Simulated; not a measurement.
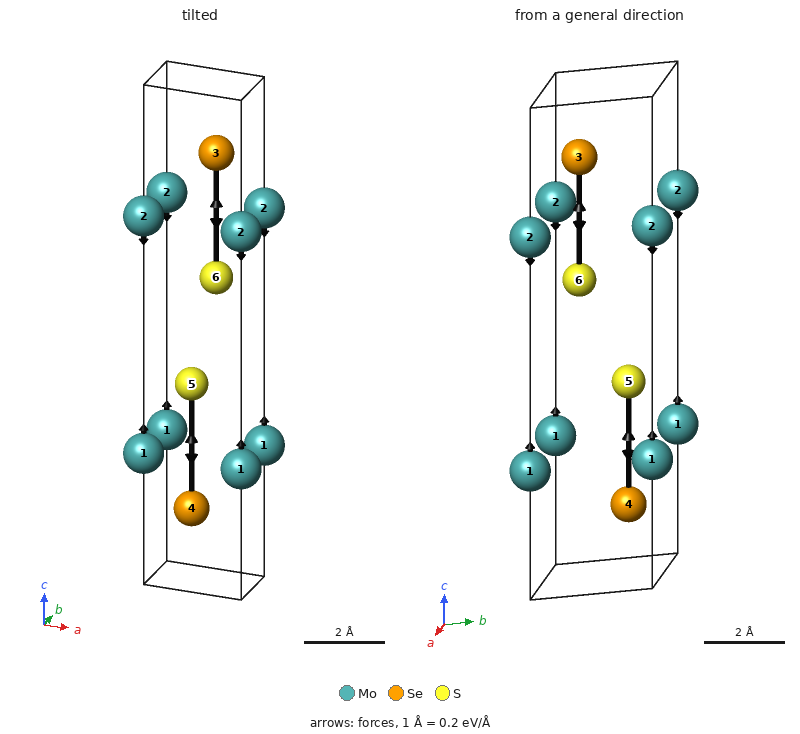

This spheres-only model is shown slightly off an axis and from a general direction. The wireframe shows the simulation cell. The arrows are the computed forces on the atoms.

System: MoSeS. Method used: DFT, LDA, plane waves, PAW. It ran with a 420 eV plane-wave basis, a 12×12×2 mesh of k-points, no spin polarisation.

Is the structure at a minimum of the energy?

No. The atoms still feel forces of up to about 0.34 eV/Å, far above a usual threshold of 0.01 to 0.03 eV/Å.

It goes back to a structure listed in the Materials Project. Earlier steps of the study, as a rule a relaxation of our own, may have changed the cell and positions, so they can lie some per cent off the listed ones. It was run through an electronic-structure code as a DFT input.

The LDA single point behind this (6 atoms in its input) took 1.9 s (wall time) on 4 threads of Intel Xeon 6975P-C (Granite Rapids), with a peak memory of 0.57 GiB. The host was shared, so the time is rough. The program was a development build.
